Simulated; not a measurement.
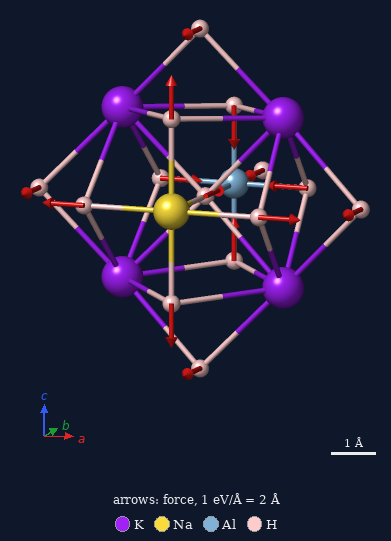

Starting geometry of a crystal of K2NaAlH6 (set up in Fm-3m) (coarse preliminary run) with the computed forces as red arrows. The picture is a ball-and-stick view of the atoms within 4.2 Å of the atom that moves most (axes of the conventional cell (4 times the calculation's cell)), seen slightly off an axis. Lengths and directions refer to the drawn axes.

Case: Li replaced by Na, relaxed.

All numbers below come from an electronic-structure code, DFT PBE, scalar-relativistic, plane waves, PAW. Settings: plane-wave cutoff 420 eV; k-point mesh 4 × 4 × 4; occupations gaussian; smearing width 0.1 eV; no spin polarisation; cell and atoms relaxed; force threshold 0.0325 eV/Å; at most 70 steps.

Question: What follows when this structure is relaxed?

Answer: It isn't relaxed: the largest force vector, on H atoms, is 0.52 eV/Å. The atoms end up moving mostly along the starting forces (cosine between the two patterns 1.00). The largest moves relative to the cell, 0.075 Å, are those of H atoms. K and Al and Na stay in place. Cell: a = b = c 8.009 → 8.130 Å (+1.5 %). Volume +4.6 %. Some distances before and after: H–Na 2.177 → 2.285 Å, K–Na 3.468 → 3.520 Å, H–K 2.837 → 2.886 Å, Al–H 1.828 → 1.780 Å. Bond angles that change, for instance: K–H–K 173.0° → 170.0°. The space group stays Fm-3m (No. 225). The energy falls by 0.121 eV per cell of the calculation in 2 accepted moves (3 points after the start). Largest force component: 0.52 eV/Å at the start, 0.013 eV/Å at the end. Pressure: 0.17 GPa at the start and −0.07 GPa at the end. The SCF was repeated once at an unchanged geometry on a basis and grid sized afresh for the cell, which shifted the energy by 4.1 meV per cell of the calculation at most.

Time and hardware: the PBE cell relaxation behind this (10 atoms in its input) took 3.7 s (wall time) on 2 threads of Arm Neoverse V2, with a peak memory of 0.38 GiB. The command was `dft run input.yaml --threads 2 --pin off --max-ram 5120MiB --backend cpu --events-out ev --progress --plain --runs-dir out`. The host was shared, so the time is rough. The program was a development build.
